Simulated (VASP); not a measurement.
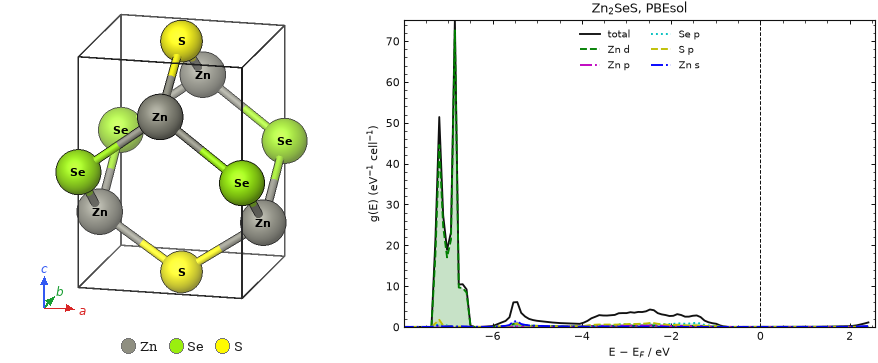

Density of states, beside the structure. Energies are counted from the Fermi level. The partial curves are projected inside the PAW spheres; the rest of the total lies in parts that aren't drawn and between the spheres.

System: Zn2SeS, space group P-4m2 (No. 115), 4 atoms in the cell; a = 3.909 Å, c = 5.522 Å (tetragonal axes).

VASP 6.6.1; PBEsol, VASP PAW PBE potentials, release 64 (Zn, Se, S), no spin polarisation, no spin-orbit coupling, 5×5×4 k mesh in the self-consistent step, 520 eV cutoff.

Question: Is there a gap at the Fermi level, and how wide?

Answer: There is a gap; over the k points computed it is 1.49 eV.

Question: Which states form the top of the valence band?

Answer: By projected weight, the top eV of the valence band is Se p (50 %), S p (23 %) and Zn d (15 %).

The density of states was taken on a 8×8×6 mesh with the tetrahedron method. The PAW data sets were made with another functional. Spin-orbit coupling is left out, which matters for Se. LDA, GGA and most meta-GGA functionals understate gaps. The cell comes from a database of computed structures, and whether it is the stable form of this composition wasn't checked. The cell was derived from a database entry in an earlier step, so it needn't be the measured one.

The VASP run behind this (4 atoms in its input) needed 77 s on one MPI rank of AMD EPYC 7R13 (Zen 3). The command was `mpirun -np 1 vasp_std > vasp.out`. The host was shared with other jobs.
